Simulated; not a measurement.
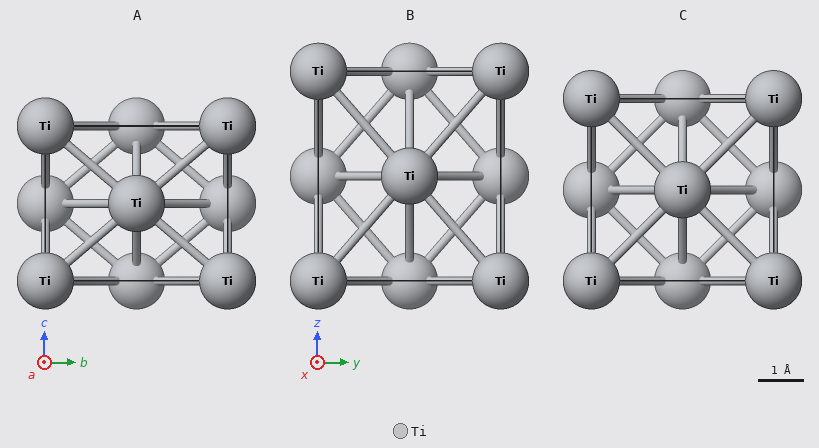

A scan of crystalline Ti (Fm-3m): the cell is strained along z alone, with the atoms kept at their fractional coordinates. x, y and z are the Cartesian axes of the input. A ball-and-stick model of the conventional cell (4 times the calculation's cell), seen along the a axis. Lengths and directions refer to the drawn axes.

Level of theory: DFT LDA, scalar-relativistic, plane waves, PAW. (plane-wave cutoff 420 eV; k-point mesh 20 × 20 × 20; occupations gaussian; smearing width 0.15 eV; no spin polarisation). Energies (free energies at the smearing named) are counted from the cell as listed in its source, which wasn't relaxed.

### Rank the frames from lowest to highest energy.

Lowest first: C (the strain 0.00, 0.0 meV/atom), A (the strain −0.15, 96.2 meV/atom), B (the strain 0.15, 197.3 meV/atom). Over the whole scan: the lowest computed point lies at the strain −0.0375 (−9.3 meV/atom). The end points stand at 96.2 meV/atom (−0.15) and 197.3 meV/atom (0.15). The unrelaxed reference is under a pressure of −4.9 GPa, which tilts the curve. The distortion takes the space group from Fm-3m to I4/mmm. At the strain −0.15 the cell of the drawing goes c 4.060 → 3.451 Å.

Run times: 10 of the runs behind this (LDA single point) took 2 to 5.8 s of wall time each (median 5 s), on one thread (processor not recorded). Launch command: `dft run input.yaml --threads 1 --pin off --max-ram 1228MiB --backend cpu --events-out ev --progress --plain --runs-dir out`. The program was a development build.
